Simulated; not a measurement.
System: CsCl-type KBr, space group Pm-3m (No. 221), 2 atoms in the cell, relaxed with r2SCAN; cubic a = 3.976 Å. Starting point: PBE, built-in PAW set, no spin polarisation, no spin-orbit coupling, 4×4×4 k mesh, 420 eV cutoff, fixed occupations. Many-body step: G0W0 with empty bands 187, screening cutoff 120 eV and frequency treatment contour deformation.

In PBE the smallest gap over these k points is 4.02 eV, with direct gaps of 4.30 eV at Γ, 5.23 eV at M and 6.93 eV at X.

> What does G0W0 give?

Over the k points that were corrected, the smallest gap goes from 4.02 eV in PBE (M to Γ) to 6.32 eV in G0W0 (M to Γ), a change of +2.30 eV (+57 %). Counted from the valence top, the lowest empty level moves by +2.30 eV at Γ, +2.46 eV at M and +2.42 eV at X; over the 7 points that were corrected the shifts run from +2.30 to +2.62 eV: a spread of 0.32 eV on a mean of 2.44 eV, so one scissor shift describes this level only roughly. The top filled level also moves against the valence top, by −0.16 eV at R. Down to 1.6 eV under the top, the filled levels drop by about 0.11 eV more for each eV of depth, so the valence band is stretched by about 11 %.

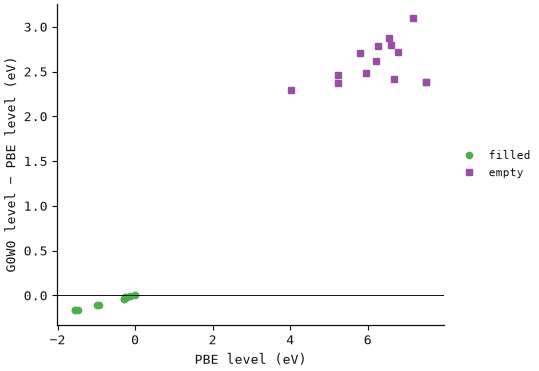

Change of each level from PBE to G0W0 against its PBE energy, both sets counted from their own valence top.

| k point | PBE direct gap (eV) | G0W0 direct gap (eV) |
| --- | --- | --- |
| Γ | 4.30 | 6.63 |
| M | 5.23 | 7.69 |
| X | 6.93 | 9.37 |

Spin-orbit coupling is left out, which matters for Br. The usual form of KBr is rocksalt. Bands, cutoffs and mesh are finite, so these values aren't at the basis limit.

The run behind this (2 atoms in its input) took 18 s of wall time on 2 threads of Arm Neoverse V2, with a peak memory of 0.39 GiB. The command was `dft run input.yaml --threads 2 --pin off --max-ram 2211MiB --backend cpu --events-out ev --progress --plain --runs-dir out`. The host was shared, so the time is rough. The program was a development build.
